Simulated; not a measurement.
Band-structure calculation, with input and output: La

System: La (P-1, 2 atoms in the cell).
Method: DFT, LDA, all-electron LAPW, scalar-relativistic, no spin polarisation.

The structure derives from an entry of the Crystallography Open Database. It belongs to a series of runs on one base structure; here: equal xy, yz and zx shear strains of +2 %. Figures and captions count atoms from 1; the log counts them from 0 in places.

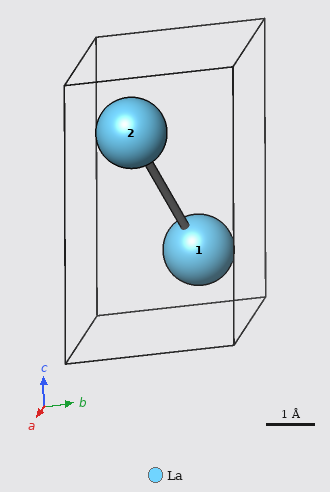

The input geometry (ball-and-stick view of the cell of the calculation, seen slightly off an axis; atoms are numbered from 1 in the order of the input).

## Key numbers

```json
{"quantity": "outcome", "value": "converged"}
{"quantity": "space group (tolerance 0.01 Å)", "value": "P-1 (2)"}
{"quantity": "electrons in bands (core shells apart)", "value": "54"}
{"quantity": "free energy", "value": "−461868.7186 eV"}
{"quantity": "Fermi energy", "value": "13.862 eV"}
{"quantity": "pressure", "value": "−3.00 GPa"}
{"quantity": "electronic character", "value": "metal"}
{"quantity": "largest force (length of the vector)", "value": "0.004 eV/Å"}
{"quantity": "hardware", "value": "1 thread of Intel Xeon (Sapphire Rapids), 64 GiB of memory available, shared host"}
{"quantity": "wall time", "value": "77 s"}
{"quantity": "peak memory", "value": "1 GiB"}
```

## The input
```yaml
crystal:
  lattice:
    - [3.7500020507, 0.0375000205, 0.0375000205]
    - [-1.8425250549, 3.2288470298, 0.0137259602]
    - [0.0607, 0.0607, 6.07]
  atoms:
    - { symbol: La, position: [0.3333333333, 0.6666666667, 0.25] }
    - { symbol: La, position: [0.6666666667, 0.3333333333, 0.75] }
kpoints:
  mp_grid: { grid: [11, 11, 6] }
  band_path:
    path:
      - [0.0, 0.0, 0.0]
      - [0.0, -0.5, 0.0]
      - [0.0, 0.0, 0.5]
      - [0.0, 0.0, 0.0]
      - [-0.5, 0.0, 0.0]
      - [-0.5, 0.5, -0.5]
      - [0.0, 0.0, 0.0]
      - [-0.5, 0.0, -0.5]
      - [-0.5, 0.5, 0.0]
    npoints: 5
scf:
  occupations: { method: fermi_dirac, width: 0.05 }
hamiltonian:
  xc: lda
  pseudopotentials: { kind: all_electron, lapw: { basis_error: 0.00025 } }
output:
  forces: true
  stress: true
  eigenvalues: true
```

Run as:
```bash
dft run input.yaml --threads 1 --pin off --max-ram 3072MiB --backend cpu --events-out ev --progress --plain --runs-dir out
```

## Output
```
LAPW: plane waves up to 6.095 Å⁻¹, error target 2.5e-4 eV per atom; small_component_spin mean_spin; La in spheres of 1.845 Å, 27 of its electrons in bands, Dirac shells [] (how accurate: hamiltonian.pseudopotentials.lapw.basis_error, Limitations)
Engine: dft, x86_64-unknown-linux-gnu
Pseudopotentials: kind: all_electron
Pseudopotential: La, LAPW, valence charge 27, lapw/all_electron/scalar/gaussian/La, Koelling and Harmon's equation, gaussian nucleus
Functional definition: SPW92
  exchange = slater_x
  correlation = pw_c
Crystal: 2 atoms, lattice volume = 73.901 Å³
Basis set: ecut = 141.55774454101962 eV, 291 PW (Γ), exchange–correlation at level 2
Bands: 33, of which v1, the nominal top of the filled ones, is band 27 counted from 1 (26 counted from 0)
Symmetry: 2 space group operations
Space group: P-1 (ITA 2), of the structure as read, at distance tolerance 4.2e-5 Å
k-points: 364 of 726
Non-local potential: La, projectors of the file, none
Initial density: superposition of atomic densities (chi_scale 0.1, normalization cell)
Initial wavefunctions: plane waves of lowest kinetic energy (no species holds an atomic orbital)
Functional: x = slater, c = lda
iter 1 solved again at ethr=4.40e-5 eV; its pass at ethr=1.00e-1 eV (dr2=2.38e-2 eV) is discarded
SCF iter   1: F=—  HF=-461868.726478 eV  |F-HF|=—  |Δ(HF+E_count)|=         —  Δρ=4.61e-3  dr2=2.37e-2  ethr=4.40e-5  ⟨swp⟩=7.0  Hψ=84719  notcnv=0
preconditioner: auto → Kerker (q_TF=auto, 2.589 Å⁻¹)  [metal: Δε(μ)=0.002 eV  Ē_g=12.385 eV  σ=0.050 eV  W_gap=0.01  n_scr=22 (ndim 8)  ℏωp=18.3 eV  f_vac=0.000  D(μ)=4.20/eV (n_scr^D=36)]
SCF iter   2: F=—  HF=-461868.720310 eV  |F-HF|=—  |Δ(HF+E_count)|=   6.17e-3  Δρ=3.17e-3  dr2=1.16e-2  ethr=4.38e-5  ⟨swp⟩=2.2  Hψ=40790  notcnv=0  defer=3
SCF iter   3: F=—  HF=-461868.719221 eV  |F-HF|=—  |Δ(HF+E_count)|=   1.09e-3  Δρ=1.32e-3  dr2=2.01e-3  ethr=2.14e-5  ⟨swp⟩=2.0  Hψ=39600  notcnv=0
SCF iter   4: F=—  HF=-461868.718656 eV  |F-HF|=—  |Δ(HF+E_count)|=         —  Δρ=4.95e-4  dr2=3.04e-4  ethr=3.73e-6  ⟨swp⟩=2.7  Hψ=39881  notcnv=0
the basis was enlarged: its passes take 199.7 KiB over the memory plan, 1 of 1 planned eigensolver slots
iter 5 solved again at ethr=3.20e-8 eV; its pass at ethr=5.63e-7 eV (dr2=1.73e-5 eV) is discarded
SCF iter   5: F=—  HF=-461868.718612 eV  |F-HF|=—  |Δ(HF+E_count)|=   4.34e-5  Δρ=1.17e-4  dr2=1.73e-5  ethr=3.20e-8  ⟨swp⟩=2.1  Hψ=64425  notcnv=0
SCF iter   6: F=—  HF=-461868.718612 eV  |F-HF|=—  |Δ(HF+E_count)|=   1.42e-7  Δρ=5.74e-5  dr2=4.40e-6  ethr=3.20e-8  ⟨swp⟩=2.0  Hψ=39261  notcnv=0
SCF iter   7: F=—  HF=-461868.718613 eV  |F-HF|=—  |Δ(HF+E_count)|=   4.42e-7  Δρ=1.67e-5  dr2=4.26e-7  ethr=8.15e-9  ⟨swp⟩=2.0  Hψ=39260  notcnv=0
SCF iter   8: F=-461868.718612 eV  HF=-461868.718613 eV  |F-HF|=3.26e-8  |Δ(HF+E_count)|=   2.30e-7  Δρ=7.90e-6  dr2=6.32e-8  ethr=7.89e-10  ⟨swp⟩=2.1  Hψ=39290  notcnv=0
SCF 1 converged in 8 iterations: F = -461868.718612 eV  dr2 = 6.32e-8
```

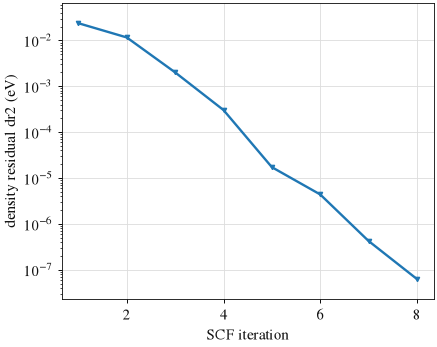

Convergence of the self-consistent field: density residual dr2 against the SCF iteration. The residual falls at every step.

```
NSCF: frozen V_eff on 41 k-points
SCF converged after 8 iterations
Free energy (F): -461868.718612 eV
Harris-Foulkes:  -461868.718613 eV  (|F-HF|=3.26e-8)
Internal energy: -461868.684270 eV  (E = F + TS)
E sigma→0 (E₀):  -461868.701441 eV
Entropy (-TS):   -0.034343 eV (-17.171 meV/atom)
Fermi energy:    13.861655 eV
--- Per-component energies (eV) ---
  E_band       = -3834.826297
  E_kinetic    = 493156.685469
  E_xc         = -10748.926792
  E_electrostatic = -944276.442947  (all electrons and nuclei)
  E_smearing   = -0.034343  (= −TS)
  E_closure    = 0.000000  (closes the sum)
  E_atoms      = -461857.783195  (free atoms, spherical and without spin; not in F)
  Σ components = -461868.718612   (vs F -461868.718612, Δ=0.00e0)
  Basis errors (estimates in eV, not in F): energy 5.4e-5 per atom: plane waves 4.3e-5 (2.3e-5 summed), levels above the bands 2.2e-16, relativity 6.9e-9, radial functions 1.0e-5, core shells 1.7e-7; eigenvalues (radial functions only) 2.1e-7; not estimated: angular momenta, meshes, grids; target (lapw.basis_error) 2.5e-4; muffin-tin radii La 1.845 Å
--- Forces (eV/Å), atoms counted from 1 ---
  atom   1  La    -0.00339538     0.00002029     0.00109230
  atom   2  La     0.00339538    -0.00002029    -0.00109230
  max |Σ_I F_I| component: 0.00e0 eV/Å
--- Stress (GPa, compression-positive) ---
       -2.960967      -0.288372      -0.198454
       -0.288372      -2.960592      -0.198690
       -0.198454      -0.198690      -3.065687
  P = ⅓ Tr σ = -2.9957 GPa (-29.957 kbar)
--- Band table (eV; the first three rows and the last of 364) ---
  k-point 0: bands = ["-178.7522", "-178.7522", "-178.7508", "-178.7508", "-178.7494", "-178.7494", "-83.1104", "-83.1103", "-83.1095", "-83.1094", "-83.1080", "-83.1080", "-83.1071", "-83.1071", "-83.1061", "-83.1061", "-19.0093", "-18.8021", "-3.3227", "-2.1078", "-2.0809", "-1.9231", "-1.8907", "-1.8705", "10.6383", "12.0864", "14.8769", "15.0218", "15.2813", "15.2905", "15.3449", "15.3604", "15.4853"]
  k-point 1: bands = ["-178.7522", "-178.7522", "-178.7508", "-178.7508", "-178.7494", "-178.7494", "-83.1104", "-83.1103", "-83.1094", "-83.1094", "-83.1080", "-83.1080", "-83.1071", "-83.1071", "-83.1061", "-83.1061", "-18.9959", "-18.8164", "-3.2365", "-2.0959", "-2.0689", "-1.9862", "-1.9305", "-1.9034", "10.8520", "12.1291", "14.8046", "15.0332", "15.1453", "15.1919", "15.2896", "15.3394", "15.4731"]
  k-point 2: bands = ["-178.7522", "-178.7522", "-178.7508", "-178.7508", "-178.7494", "-178.7494", "-83.1104", "-83.1103", "-83.1094", "-83.1094", "-83.1080", "-83.1080", "-83.1071", "-83.1071", "-83.1061", "-83.1061", "-18.9588", "-18.8552", "-2.9946", "-2.2755", "-2.0631", "-2.0360", "-1.9655", "-1.9374", "11.3986", "12.1785", "14.5446", "14.7948", "15.0383", "15.1464", "15.2166", "15.3041", "15.4263"]
  k-point 363: bands = ["-178.7522", "-178.7522", "-178.7508", "-178.7508", "-178.7494", "-178.7494", "-83.1104", "-83.1103", "-83.1094", "-83.1094", "-83.1080", "-83.1080", "-83.1070", "-83.1070", "-83.1061", "-83.1061", "-18.8243", "-18.7554", "-3.1285", "-2.9278", "-2.6448", "-2.3837", "-2.1967", "-2.1001", "12.3801", "12.6640", "13.4846", "14.0389", "14.8748", "15.2725", "15.4467", "15.5097", "15.5289"]
```

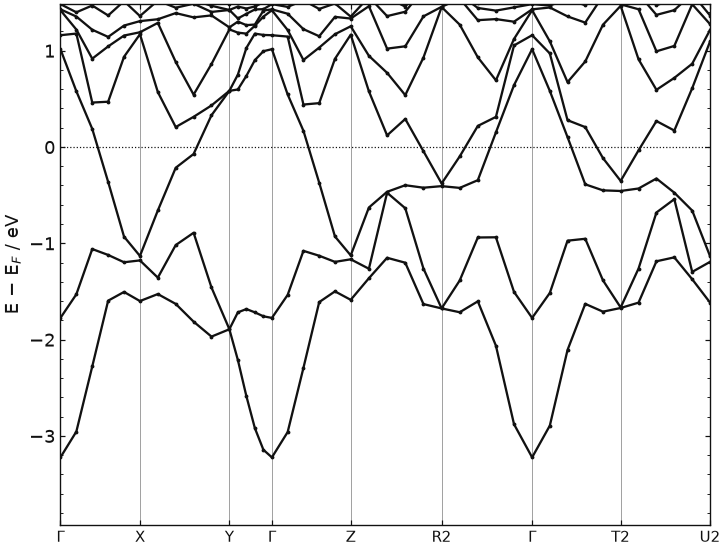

Band structure along Γ–X–Y–Γ–Z–R2–Γ–T2–U2, with energies from the Fermi level. Bands cross the Fermi level: a metal at this level of theory.
